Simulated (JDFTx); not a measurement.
## Single-point calculation at one volume of an equation of state, with input and output: Ti₂O

- system: Ti₂O (P-3m1, 3 atoms in the cell)
- method: Kohn-Sham DFT of a periodic cell, PBE, PseudoDojo-SR-PBE-0.5-standard, no spin polarisation (JDFTx 1.7.0 (patched build))

The structure derives from an entry of the Crystallography Open Database. It belongs to a series of runs on one base structure; here: volume scaled by 0.94.

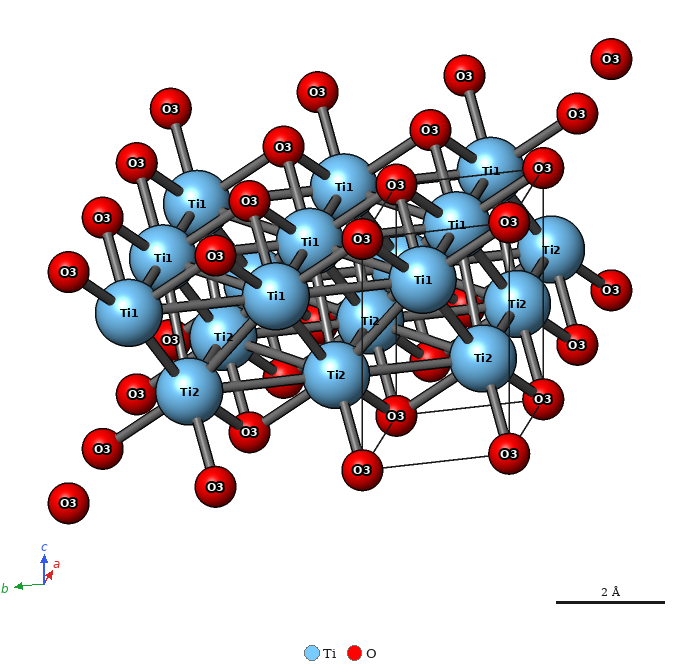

*The structure as given in the input (ball-and-stick view of the cell of the calculation, repeated 3 × 3 × 1, seen at an oblique angle; atoms are numbered from 1 in the order of the input).*

### Input
```
lattice \
    5.4042457364    -2.7021228682     0.0000000000 \
    0.0000000000     4.6802140959     0.0000000000 \
    0.0000000000     0.0000000000     8.7244674096
coords-type Lattice
ion Ti     0.3333333333     0.6666666667     0.7212600000 1
ion Ti     0.6666666667     0.3333333333     0.2787400000 1
ion O      0.0000000000     0.0000000000     0.0000000000 1

ion-species pseudo/Ti.upf
ion-species pseudo/O.upf
elec-cutoff 42 336
elec-ex-corr gga-PBE
kpoint-folding 10 10 6
elec-smearing Fermi 0.0018374661
elec-n-bands 22
electronic-SCF nIterations 100 energyDiffThreshold 1e-09
electronic-minimize nIterations 30 energyDiffThreshold 1e-7
forces-output-coords Cartesian

dump-name run.$VAR
dump End Ecomponents EigStats BandEigs Kpoints Forces Stress ElecDensity Dtot KEdensity
```

Hardware: 1 thread of Arm Neoverse V1, 24 GiB of memory available, shared host.

Command:
```bash
jdftx -c 1 -i Ti2O.in -o Ti2O.out
```

### Output
```
*************** JDFTx 1.7.0 (patched build) ***************

Input parsed successfully to the following command list (including defaults):
[... the input with its defaults ...]

---------- Setting up symmetries ----------

Found 24 point-group symmetries of the bravais lattice
Found 12 space-group symmetries with basis
Applied RMS atom displacement 2.54759e-10 bohrs to make symmetries exact.

---------- Initializing the Grid ----------
R =
[      5.40425     -2.70212            0  ]
[            0      4.68021            0  ]
[            0            0      8.72447  ]
unit cell volume = 220.668
G =
[    1.16264    0.67125         -0  ]
[          0     1.3425          0  ]
[          0         -0    0.72018  ]
Minimum fftbox size, Smin = [  48  48  72  ]
Chosen fftbox size, S = [  48  48  72  ]

---------- Initializing tighter grid for wavefunction operations ----------
R =
[      5.40425     -2.70212            0  ]
[            0      4.68021            0  ]
[            0            0      8.72447  ]
unit cell volume = 220.668
G =
[    1.16264    0.67125         -0  ]
[          0     1.3425          0  ]
[          0         -0    0.72018  ]
Minimum fftbox size, Smin = [  32  32  52  ]
Chosen fftbox size, S = [  32  32  54  ]

---------- Exchange Correlation functional ----------
Initalized PBE GGA exchange.
Initalized PBE GGA correlation.

---------- Setting up pseudopotentials ----------
Width of ionic core gaussian charges (only for fluid interactions / plotting) set to 0

Reading pseudopotential file 'pseudo/Ti.upf':
  'Ti' pseudopotential, 'PBE' functional
  Generated using ONCVPSP code by D. R. Hamann
  12 valence electrons, 4 orbitals, 6 projectors, 1001 radial grid points, with lMax = 2
    3S    l: 0   occupation:  2.0   eigenvalue: -2.301740
    3P    l: 1   occupation:  6.0   eigenvalue: -1.428110
    3D    l: 2   occupation:  2.0   eigenvalue: -0.156511
    4S    l: 0   occupation:  2.0   eigenvalue: -0.164159
  Core radius for overlap checks: 1.61 bohrs.

Reading pseudopotential file 'pseudo/O.upf':
  'O' pseudopotential, 'PBE' functional
  Generated using ONCVPSP code by D. R. Hamann
  6 valence electrons, 2 orbitals, 5 projectors, 936 radial grid points, with lMax = 2
    2S    l: 0   occupation:  2.0   eigenvalue: -0.880572
    2P    l: 1   occupation:  4.0   eigenvalue: -0.331869
  Core radius for overlap checks: 1.39 bohrs.

Initialized 2 species with 3 total atoms.

Folded 1 k-points by 10x10x6 to 600 k-points.

---------- Setting up k-points, bands, fillings ----------
Reduced to 72 k-points under symmetry.
Computing the number of bands and number of electrons
Calculating initial fillings.
nElectrons:  30.000000   nBands: 22   nStates: 72

----- Setting up reduced wavefunction bases (one per k-point) -----
average nbasis = 2869.105 , ideal nbasis = 2868.849

---------- Setting up ewald sum ----------
Optimum gaussian width for ewald sums = 2.007412 bohr.
Real space sum over 1521 unit cells with max indices [  6  6  4  ]
Reciprocal space sum over 2873 terms with max indices [  6  6  8  ]

---------- Allocating electronic variables ----------
Initializing wave functions:  linear combination of atomic orbitals
Ti pseudo-atom occupations:   s ( 2 2 )  p ( 6 )  d ( 2 )
O pseudo-atom occupations:   s ( 2 )  p ( 4 )
	FillingsUpdate:  mu: +0.665525660  nElectrons: 30.000000
LCAOMinimize: Iter:   0  F: -132.5217155831472269  |grad|_K:  3.356e-03  alpha:  1.000e+00
	FillingsUpdate:  mu: +0.677161319  nElectrons: 30.000000
LCAOMinimize: Iter:   1  F: -132.5751445985133330  |grad|_K:  2.215e-03  alpha:  1.207e-01  linmin: -4.130e-01  cgtest:  9.183e-01
LCAOMinimize: Encountered beta<0, resetting CG.
[... 14 lines of inner loops ...]
LCAOMinimize: Iter:   7  F: -132.6097845844911376  |grad|_K:  2.357e-06  alpha:  2.677e-01  linmin: -4.282e-04  cgtest:  2.972e-03
	FillingsUpdate:  mu: +0.685826843  nElectrons: 30.000000
LCAOMinimize: Iter:   8  F: -132.6097846771897082  |grad|_K:  1.419e-07  alpha:  7.413e-01  linmin:  1.425e-03  cgtest: -1.444e-02
LCAOMinimize: Converged (|Delta F|<1.000000e-06 for 2 iters).

-------- Electronic minimization -----------
Will mix electronic density at each iteration.
	FillingsUpdate:  mu: +0.685826843  nElectrons: 30.000000
	FillingsUpdate:  mu: +0.670195703  nElectrons: 30.000000
SCF: Cycle:  0   F: -132.715463416539478   dF: -1.057e-01   |Residual|: 2.303e-01   |deigs|: 1.016e-02
	FillingsUpdate:  mu: +0.648589517  nElectrons: 30.000000
SCF: Cycle:  1   F: -132.746622419418372   dF: -3.116e-02   |Residual|: 8.007e-02   |deigs|: 3.543e-02
	FillingsUpdate:  mu: +0.634107027  nElectrons: 30.000000
SCF: Cycle:  2   F: -132.753081932051060   dF: -6.460e-03   |Residual|: 2.671e-02   |deigs|: 2.084e-02
	FillingsUpdate:  mu: +0.634983568  nElectrons: 30.000000
SCF: Cycle:  3   F: -132.753537637680211   dF: -4.557e-04   |Residual|: 1.431e-02   |deigs|: 2.002e-03
	FillingsUpdate:  mu: +0.637307273  nElectrons: 30.000000
SCF: Cycle:  4   F: -132.753517548637120   dF: +2.009e-05   |Residual|: 1.018e-02   |deigs|: 3.682e-03
	FillingsUpdate:  mu: +0.635875912  nElectrons: 30.000000
SCF: Cycle:  5   F: -132.753580255940165   dF: -6.271e-05   |Residual|: 1.897e-03   |deigs|: 2.146e-03
	FillingsUpdate:  mu: +0.635691166  nElectrons: 30.000000
SCF: Cycle:  6   F: -132.753586989414316   dF: -6.733e-06   |Residual|: 4.255e-04   |deigs|: 2.897e-04
	FillingsUpdate:  mu: +0.635636436  nElectrons: 30.000000
SCF: Cycle:  7   F: -132.753589077539004   dF: -2.088e-06   |Residual|: 4.447e-04   |deigs|: 7.985e-05
	FillingsUpdate:  mu: +0.635673388  nElectrons: 30.000000
SCF: Cycle:  8   F: -132.753590106949275   dF: -1.029e-06   |Residual|: 4.175e-04   |deigs|: 5.619e-05
	FillingsUpdate:  mu: +0.635695096  nElectrons: 30.000000
SCF: Cycle:  9   F: -132.753590620629495   dF: -5.137e-07   |Residual|: 4.327e-04   |deigs|: 3.285e-05
	FillingsUpdate:  mu: +0.635666839  nElectrons: 30.000000
SCF: Cycle: 10   F: -132.753590788753456   dF: -1.681e-07   |Residual|: 7.052e-04   |deigs|: 4.319e-05
	FillingsUpdate:  mu: +0.635743675  nElectrons: 30.000000
SCF: Cycle: 11   F: -132.753591303126115   dF: -5.144e-07   |Residual|: 3.510e-04   |deigs|: 1.181e-04
	FillingsUpdate:  mu: +0.635775871  nElectrons: 30.000000
SCF: Cycle: 12   F: -132.753591494015666   dF: -1.909e-07   |Residual|: 1.808e-04   |deigs|: 4.889e-05
	FillingsUpdate:  mu: +0.635780121  nElectrons: 30.000000
SCF: Cycle: 13   F: -132.753591587187060   dF: -9.317e-08   |Residual|: 1.714e-04   |deigs|: 6.308e-06
	FillingsUpdate:  mu: +0.635784443  nElectrons: 30.000000
SCF: Cycle: 14   F: -132.753591657147581   dF: -6.996e-08   |Residual|: 1.499e-04   |deigs|: 6.523e-06
	FillingsUpdate:  mu: +0.635787281  nElectrons: 30.000000
SCF: Cycle: 15   F: -132.753591703180206   dF: -4.603e-08   |Residual|: 1.393e-04   |deigs|: 4.177e-06
	FillingsUpdate:  mu: +0.635787272  nElectrons: 30.000000
SCF: Cycle: 16   F: -132.753591744863257   dF: -4.168e-08   |Residual|: 1.459e-04   |deigs|: 4.718e-07
	FillingsUpdate:  mu: +0.635814110  nElectrons: 30.000000
SCF: Cycle: 17   F: -132.753591787415161   dF: -4.255e-08   |Residual|: 4.530e-05   |deigs|: 4.029e-05
	FillingsUpdate:  mu: +0.635817758  nElectrons: 30.000000
SCF: Cycle: 18   F: -132.753591796688937   dF: -9.274e-09   |Residual|: 5.828e-05   |deigs|: 5.386e-06
	FillingsUpdate:  mu: +0.635763266  nElectrons: 30.000000
SCF: Cycle: 19   F: -132.753591717552297   dF: +7.914e-08   |Residual|: 3.130e-04   |deigs|: 8.204e-05
	FillingsUpdate:  mu: +0.635803063  nElectrons: 30.000000
SCF: Cycle: 20   F: -132.753591798977055   dF: -8.142e-08   |Residual|: 8.386e-05   |deigs|: 5.968e-05
	FillingsUpdate:  mu: +0.635808940  nElectrons: 30.000000
SCF: Cycle: 21   F: -132.753591810644593   dF: -1.167e-08   |Residual|: 6.135e-05   |deigs|: 9.135e-06
	FillingsUpdate:  mu: +0.635809592  nElectrons: 30.000000
SCF: Cycle: 22   F: -132.753591817309797   dF: -6.665e-09   |Residual|: 5.692e-05   |deigs|: 9.730e-07
	FillingsUpdate:  mu: +0.635807072  nElectrons: 30.000000
SCF: Cycle: 23   F: -132.753591820394377   dF: -3.085e-09   |Residual|: 6.546e-05   |deigs|: 3.878e-06
	FillingsUpdate:  mu: +0.635819332  nElectrons: 30.000000
SCF: Cycle: 24   F: -132.753591825123721   dF: -4.729e-09   |Residual|: 6.618e-05   |deigs|: 1.901e-05
	FillingsUpdate:  mu: +0.635814742  nElectrons: 30.000000
SCF: Cycle: 25   F: -132.753591828417626   dF: -3.294e-09   |Residual|: 4.887e-05   |deigs|: 6.507e-06
	FillingsUpdate:  mu: +0.635814906  nElectrons: 30.000000
SCF: Cycle: 26   F: -132.753591829447288   dF: -1.030e-09   |Residual|: 4.943e-05   |deigs|: 4.260e-07
	FillingsUpdate:  mu: +0.635818862  nElectrons: 30.000000
SCF: Cycle: 27   F: -132.753591827644840   dF: +1.802e-09   |Residual|: 7.108e-05   |deigs|: 6.040e-06
	FillingsUpdate:  mu: +0.635822013  nElectrons: 30.000000
SCF: Cycle: 28   F: -132.753591824865907   dF: +2.779e-09   |Residual|: 9.155e-05   |deigs|: 4.684e-06
	FillingsUpdate:  mu: +0.635794653  nElectrons: 30.000000
SCF: Cycle: 29   F: -132.753591826859235   dF: -1.993e-09   |Residual|: 7.226e-05   |deigs|: 4.068e-05
	FillingsUpdate:  mu: +0.635800786  nElectrons: 30.000000
SCF: Cycle: 30   F: -132.753591830246563   dF: -3.387e-09   |Residual|: 4.594e-05   |deigs|: 9.113e-06
	FillingsUpdate:  mu: +0.635803396  nElectrons: 30.000000
SCF: Cycle: 31   F: -132.753591831695928   dF: -1.449e-09   |Residual|: 3.090e-05   |deigs|: 3.986e-06
	FillingsUpdate:  mu: +0.635809079  nElectrons: 30.000000
SCF: Cycle: 32   F: -132.753591833011626   dF: -1.316e-09   |Residual|: 4.373e-06   |deigs|: 8.508e-06
	FillingsUpdate:  mu: +0.635808247  nElectrons: 30.000000
SCF: Cycle: 33   F: -132.753591833235987   dF: -2.244e-10   |Residual|: 1.590e-06   |deigs|: 1.279e-06
	FillingsUpdate:  mu: +0.635808061  nElectrons: 30.000000
SCF: Cycle: 34   F: -132.753591833375509   dF: -1.395e-10   |Residual|: 1.881e-06   |deigs|: 3.099e-07
SCF: Converged (|Delta E|<1.000000e-09 for 2 iters).

Setting wave functions to eigenvectors of Hamiltonian

# Stress tensor in Cartesian coordinates [Eh/a0^3]:
[ -0.000857905            0            0  ]
[            0 -0.000857905            0  ]
[            0            0  -0.00111311  ]

# Ionic positions in lattice coordinates:
ion Ti   0.333333333333333   0.666666666666667   0.721260000000000 1
ion Ti   0.666666666666667   0.333333333333333   0.278740000000000 1
ion O  -0.000000000000000   0.000000000000000   0.000000000000000 1

# Forces in Cartesian coordinates:
force Ti   0.000000000000000  -0.000000000000000   0.022588677203432 1
force Ti  -0.000000000000000   0.000000000000000  -0.022588677203433 1
force O  -0.000000000000000   0.000000000000000   0.000000000000000 1

# Energy components:
   Eewald =     -106.8564809094660859
       EH =       23.7151220268726597
     Eloc =      -87.5148692603559368
      Enl =       -1.3920033824303921
      Exc =      -21.8450059249232140
 Exc_core =        2.6004374035727715
       KE =       58.5394633930461694
-------------------------------------
     Etot =     -132.7533366536840447
       TS =        0.0002551796914545
-------------------------------------
        F =     -132.7535918333755092

IonicMinimize: Iter:   0  F: -132.753591833375509  |grad|_K:  1.065e-02
IonicMinimize: None of the convergence criteria satisfied after 0 iterations.

#--- Lowdin population analysis ---
# oxidation-state Ti +0.461 +0.461
# oxidation-state O -0.704

Dumping 'run.eigStats' ...
	eMin: -1.459909 at state 0 ( [ +0.000000 +0.000000 +0.000000 ] spin 0 )
	HOMO: +0.634886 at state 15 ( [ +0.000000 +0.200000 -0.166667 ] spin 0 )
	mu  : +0.635808
	LUMO: +0.637153 at state 46 ( [ +0.100000 +0.300000 -0.333333 ] spin 0 )
	eMax: +0.817669 at state 68 ( [ +0.300000 +0.300000 +0.000000 ] spin 0 )
	HOMO-LUMO gap: +0.002267
	Optical gap  : +0.017594 at state 7 ( [ +0.000000 +0.100000 +0.500000 ] spin 0 )
Done!
```

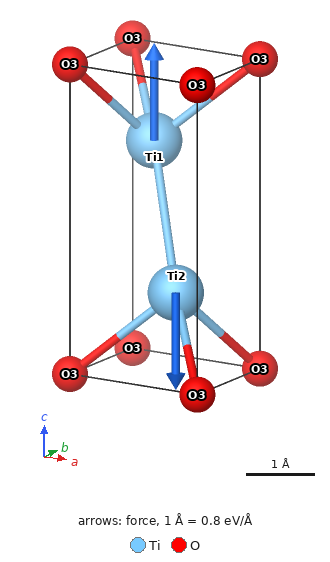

*Forces on the atoms as blue arrows (ball-and-stick view of the cell of the calculation, seen slightly off an axis; atoms are numbered from 1 in the order of the input).*

The largest act on Ti1, Ti2 (1.16 eV/Å). The geometry is not a stationary point of this energy.

### Results in brief

| quantity | value |
| --- | --- |
| outcome | converged |
| space group (tolerance 0.01 Å) | P-3m1 (164) |
| electrons treated | 30 |
| free energy | −3612.4093 eV |
| Fermi energy | 17.301 eV |
| gap on the k-point mesh | none (metallic) |
| pressure | 27.74 GPa |
| largest force (length of the vector) | 1.162 eV/Å |
| wall time | 5.7 min |
| peak memory | 0.27 GiB |

### Remarks

The cell is under a pressure of 28 GPa at this level, so it is not at its volume of zero pressure.
